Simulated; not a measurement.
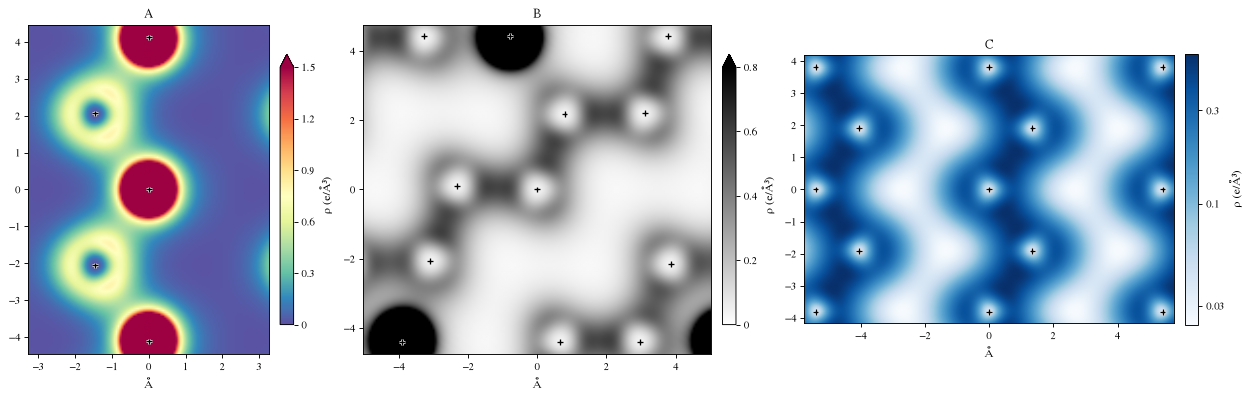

The valence pseudo-density of 3 systems, each on a plane through atoms (crosses mark nuclei in the plane).

Theory: DFT LDA, scalar-relativistic, plane waves, PAW.

System 1: Si, the (011) plane of the conventional cell. Space group Fd-3m; a cell that goes back to a database of computed crystals (as listed there, or changed since), not necessarily the ambient phase.

```yaml
crystal:
  lattice:
    - [5.40194, 0.00000, 0.00000]
    - [0.00000, 5.40194, 0.00000]
    - [0.00000, 0.00000, 5.40194]
  atoms:
    - { symbol: Si, position: [0.25000, 0.25000, 0.25000] }
    - { symbol: Si, position: [0.75000, 0.75000, 0.25000] }
    - { symbol: Si, position: [0.75000, 0.25000, 0.75000] }
    - { symbol: Si, position: [0.25000, 0.75000, 0.75000] }
    - { symbol: Si, position: [0.00000, 0.00000, 0.00000] }
    - { symbol: Si, position: [0.50000, 0.50000, 0.00000] }
    - { symbol: Si, position: [0.50000, 0.00000, 0.50000] }
    - { symbol: Si, position: [0.00000, 0.50000, 0.50000] }
```

System 2: Si32Ag (cell charge +1, with a compensating background) (cell with a defect), the (11̄0) plane of the calculation cell. 

System 3: InP, the (101) plane of the conventional cell. Space group F-43m.

```
CELL_PARAMETERS angstrom
5.82709 0.00000 0.00000
0.00000 0.00000 -5.82709
0.00000 5.82709 0.00000
ATOMIC_POSITIONS crystal
In 0.50000 0.50000 0.00000
In 0.00000 0.50000 0.50000
In 0.00000 0.00000 0.00000
In 0.50000 0.00000 0.50000
P 0.75000 0.75000 0.25000
P 0.25000 0.75000 0.75000
P 0.25000 0.25000 0.25000
P 0.75000 0.25000 0.75000
```

**Match each panel to its system.**

Panel A is system 3, InP: the plane holds In and P. In–P (2.52 Å): ρ at the midpoint is about 0.46 e/Å³. Panel B is system 2, Si32Ag: the plane holds Si and Ag. Si–Si (2.30 Å): the density is about 0.59 e/Å³ at the midpoint. Panel C is system 1, Si: the plane holds Si. Si–Si (2.34 Å): the density is about 0.57 e/Å³ at the midpoint.

Wall times: LDA cell relaxation (2 runs, 2 atoms), 0.87 to 27 s each on 1 to 8 threads; LDA relaxation (33 atoms), 30 s on 8 threads. They ran on Arm Neoverse N1 or Intel Xeon Platinum 8259CL (Skylake/Cascade Lake). Launch command of the longest: `dft run input.yaml --threads 8 --pin off --max-ram 20480MiB --backend cpu --events-out ev --progress --plain --runs-dir out`. The times give a sense of scale, and aren't a controlled comparison. The hosts were shared, and the program was a development build.
